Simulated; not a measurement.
Consider Ta.

Input

```
crystal:
  lattice:
    - [2.8611730502, 0.0, 0.0]
    - [-1.4305865251, 2.4778485461, 0.0]
    - [0.0, 0.0, 5.0964509272]
  atoms:
    - { symbol: Ta, position: [0.3333333333, 0.6666666667, 0.25] }
    - { symbol: Ta, position: [0.6666666667, 0.3333333333, 0.75] }
hamiltonian:
  xc: r2scan
  pseudopotentials: { kind: paw }
kpoints:
  mp_grid: { grid: [11, 11, 5] }
scf:
  occupations: { method: fermi_dirac, width: 0.05 }
output:
  forces: true
  stress: true
  eigenvalues: true
  write_density: true
  write_potential: true
  elf: true
  volumetric_format: npy
```

Launched as:

```sh
dft run input.yaml --threads 2 --pin off --max-ram 5632MiB --backend cpu --events-out ev --progress --plain --runs-dir out
```

Below, planes, directions and counts refer to the conventional cell (a = 2.86 Å, b = 2.86 Å, c = 5.10 Å, α = 90.00°, β = 90.00°, γ = 120.00°).

Space group P6₃/mmc; a cell that goes back to a database of computed crystals (as listed there, or changed since), not necessarily the ambient phase; computed pressure about 5 GPa in this cell.

Method: Kohn-Sham DFT of a periodic cell, r2SCAN, built-in PAW.

Question: What can the converged valence pseudo-density and electron localisation function tell about the bonding?

Answer: Ta–Ta (2.86 Å): ρ at the midpoint is about 0.32 e/Å³; the ELF is about 0.30 at the midpoint (no localised pair shows between them).

Question: Does the calculation make it a metal, or give it a gap?

Answer: It is metallic or semimetallic at this level of theory: no gap opens.

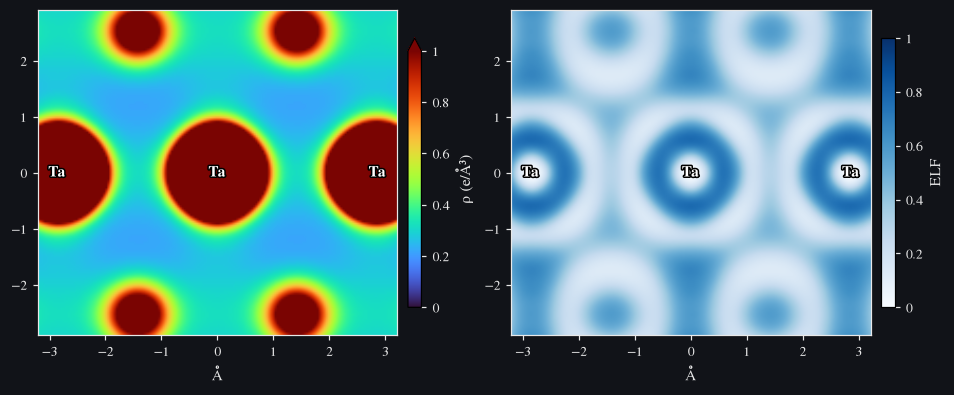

Computed valence pseudo-density and electron localisation function on the (010) plane of the conventional cell, in this order. Atoms just off the plane (Ta, 0.8 Å away) can leave unmarked features too.

Core electrons are frozen (PAW), and the valence fields are smoothed inside the atomic spheres.

Cost: the r2SCAN single point behind this (2 atoms in its input) took 15 s of wall time on 2 threads of Intel Xeon at 2.5 GHz (Skylake/Cascade Lake), with a peak memory of 0.44 GiB. The host was shared, and the program was a development build.
